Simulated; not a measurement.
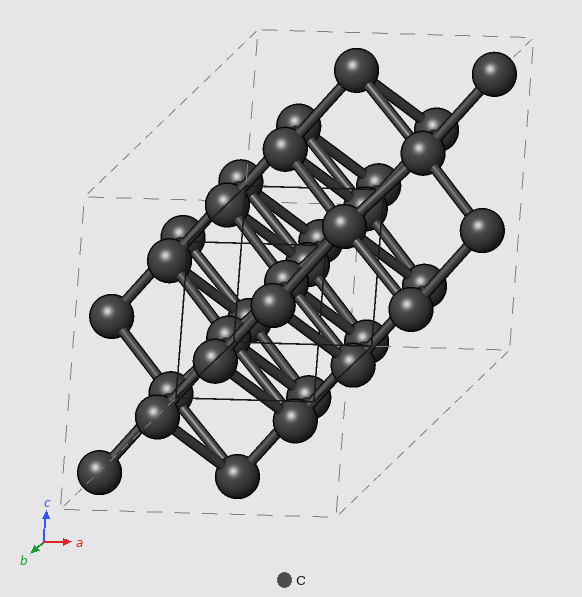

Shown here is a ball-and-stick view of the crystal, taken from a general direction. The structure is repeated 2×3×2 times; solid lines mark one simulation cell.

The input file of the run:
```yaml
crystal:
  lattice:
    - [-1.853782315, 2.0289249454, 1.0651139726]
    - [1.853782315, -2.0289249454, 1.0651139726]
    - [1.853782315, 2.0289249454, -1.0651139726]
  atoms:
    - { symbol: C, position: [0.2729329864, 1.0229329864, 0.25] }
    - { symbol: C, position: [0.7270670136, -0.0229329864, 0.75] }
basis:
  ecutwfc: 420
kpoints:
  mp_grid: { grid: [22, 22, 22] }
hamiltonian:
  xc: pbe
scf:
  occupations: { method: gaussian, width: 0.1 }
output:
  forces: true
  stress: true
  eigenvalues: true
```
Run as:
```sh
dft run input.yaml --threads 1 --pin off --max-ram 1331MiB --backend cpu --events-out ev --progress --plain --runs-dir out
```

Theory: DFT PBE, scalar-relativistic, plane waves, PAW. Numerical settings: a basis cut at 420 eV, k-points on a 22×22×22 grid, Gaussian smearing of 0.1 eV, no spin polarisation.

### What is the electronic character?

No gap: in this calculation bands cross the Fermi level.

### What is the computed pressure?

The computed pressure is -46.4 GPa (stretched: it would shrink). The stress isn't hydrostatic: its largest component is 72.6 GPa in size.

The cell started as a structure listed in the Materials Project, with elements exchanged, so it need not be a known form of the compound. The cell was then strained or its atoms displaced on purpose. The program was used for an electronic-structure calculation on it.

At this level of theory the cell isn't at rest (stretched, at -46 GPa and forces up to 0.6 eV/Å), so its distances can differ from those at equilibrium, the more so the softer the solid.

The PBE single point behind this (2 atoms in its input) took 28 s (wall time) on one thread (processor not recorded). The program was a development build.
